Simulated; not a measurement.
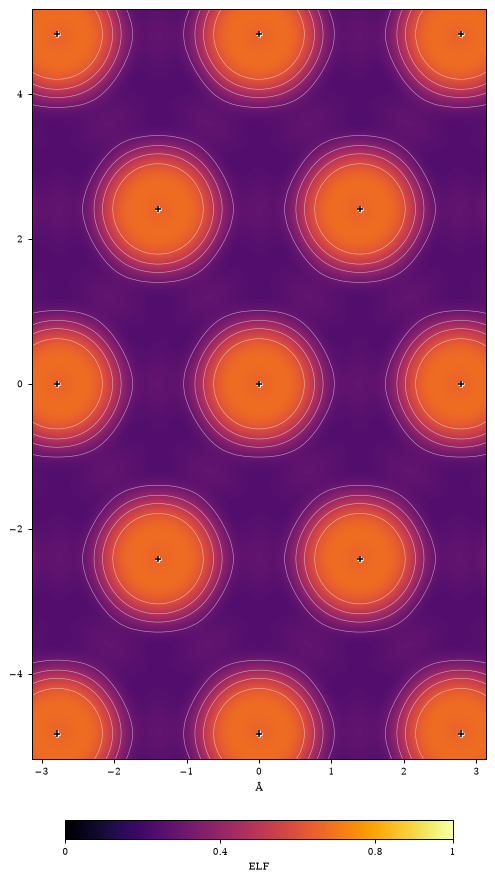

The electron localisation function on a plane through atoms (crosses mark nuclei in the plane).

The calculation used an electronic-structure code, DFT r2SCAN, scalar-relativistic, plane waves, PAW.

Candidates:
A. TiCo3, a = 3.59 Å, b = 3.59 Å, c = 3.59 Å, α = 90.00°, β = 90.00°, γ = 90.00°. Space group Pm-3m; spin-polarised.
B. Ta, a = 2.89 Å, b = 2.89 Å, c = 5.12 Å, α = 90.00°, β = 90.00°, γ = 120.00°. Space group P6₃/mmc; a cell that goes back to a database of computed crystals (as listed there, or changed since), not necessarily the ambient phase.
C. Pt, a = 3.94 Å, b = 3.94 Å, c = 3.94 Å, α = 90.00°, β = 90.00°, γ = 90.00°. Space group Fm-3m.

Which system is this?

Answer. Candidate C: Pt on the (111) plane of the conventional cell, which holds Pt. Pt–Pt (2.79 Å): the ELF is about 0.30 at the midpoint; no localised pair shows between them.

Wall-clock times: r2SCAN single point (2 atoms), 18 s on one thread; r2SCAN cell relaxation (2 runs), 14 s to 6.6 min each on 1 to 2 threads. They ran on various Intel Xeon processors. This isn't a like-for-like benchmark. The hosts were shared, so the times are rough. The program was a development build.
